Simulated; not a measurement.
**SrGaGeH: relaxation and properties**

The task, for SrGaGeH: relax cell and atoms, see whether it has a gap, which orbitals make up the states near it and how charge is shared and get the carriers' masses.

Program: an electronic-structure code. Level of theory: DFT r2SCAN, scalar-relativistic, plane waves, PAW. These are calculated values, not measurements.

### Step 1. The system as given

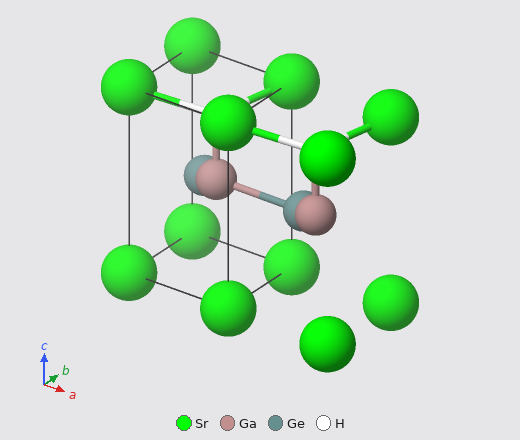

The starting structure, seen slightly off an axis (strontium green, gallium pink, germanium teal, hydrogen white). 2×1×1 cells are drawn. Atoms on the faces are drawn again on the opposite ones.

Coordinates:

```cif
data_structure
_symmetry_space_group_name_H-M 'P3m1'
_symmetry_Int_Tables_number 156
_cell_length_a 4.2221
_cell_length_b 4.2221
_cell_length_c 4.9691
_cell_angle_alpha 90.000
_cell_angle_beta 90.000
_cell_angle_gamma 120.000
_cell_volume 76.71
loop_
_atom_site_label
_atom_site_type_symbol
_atom_site_symmetry_multiplicity
_atom_site_Wyckoff_symbol
_atom_site_fract_x
_atom_site_fract_y
_atom_site_fract_z
_atom_site_occupancy
Sr1 Sr 1 a 0.00000 0.00000 0.00000 1
Ga1 Ga 1 c 0.66667 0.33333 0.55850 1
Ge1 Ge 1 b 0.33333 0.66667 0.44020 1
H1 H 1 c 0.66667 0.33333 0.90560 1
```

The structure comes from the Crystallography Open Database.

### Step 2. A first look at the start

File input.yaml:

```yaml
crystal:
  lattice:
    - [4.2221017938, 0.0, 0.0]
    - [-2.1110508969, 3.6564474108, 0.0]
    - [0.0, 0.0, 4.9691]
  atoms:
    - { symbol: Sr, position: [0.0, 0.0, 0.0] }
    - { symbol: Ga, position: [0.6666666667, 0.3333333333, 0.5585] }
    - { symbol: Ge, position: [0.3333333333, 0.6666666667, 0.4402] }
    - { symbol: H, position: [0.6666666667, 0.3333333333, 0.9056] }
basis:
  ecutwfc: 500
kpoints:
  mp_grid: { grid: [6, 6, 4] }
hamiltonian:
  xc: r2scan
scf:
  occupations: { method: gaussian, width: 0.1 }
output:
  forces: true
  stress: true
  eigenvalues: true
```

Command:

```bash
$ dft run input.yaml --threads 1 --pin off --max-ram 2560MiB --backend cpu --events-out ev --progress --plain --runs-dir out
```

The log of the run (excerpt; [...] marks lines left out):

```text
Warning: RAYON_NUM_THREADS=1 ignored (pool sized by the plan → 1); use --threads N
[...]
Pseudopotentials: kind: paw
Pseudopotential: Sr, paw, valence charge 10, recommended cutoff 500 eV (meta_gga), Sr.paw
Pseudopotential: Ga, paw, valence charge 13, recommended cutoff 500 eV (meta_gga), Ga.paw
Pseudopotential: Ge, paw, valence charge 14, recommended cutoff 500 eV (meta_gga), Ge.paw
Pseudopotential: H, paw, valence charge 1, recommended cutoff 500 eV (meta_gga), H.paw
Functional definition: r2SCAN
[...]
Crystal: 4 atoms, lattice volume = 76.712 Å³
Basis set: ecut = 500 eV, 1921 PW (Γ), exchange–correlation on 128×128×160 points (64 copies of the dense FFT grid, shifted against one another)
[...]
SCF converged after 8 iterations
Free energy (F): -11666.576997 eV
[...]
E sigma→0 (E₀):  -11666.576997 eV
Fermi energy:    8.970218 eV
[...]
--- Forces (eV/Å), atoms counted from 1 ---
  atom   1  Sr     0.00000000    -0.00000000     0.04748197
  atom   2  Ga     0.00000000     0.00000000    -0.04271014
  atom   3  Ge     0.00000000    -0.00000000    -0.00960011
  atom   4  H      0.00000000    -0.00000000     0.00483892
[...]
--- Stress (GPa, compression-positive) ---
       -0.266099       0.000000       0.000000
        0.000000      -0.266099       0.000000
       -0.000000       0.000000       0.118447
  P = ⅓ Tr σ = -0.1379 GPa (-1.379 kbar)
--- Band table (eV; the first three rows and the last of 24) ---
[... band rows left out ...]
[...]
```

It took 12 s on 1 thread of Arm Neoverse V2, shared host; peak memory 0.5 GiB.

The probe gives pressure -0.1 GPa, largest force 0.05 eV/Å, gap on this mesh 0.86 eV. By this gap the next run takes a mesh of 9×9×6 and a smearing of 0.02 eV.

[end of part 1 of 3]
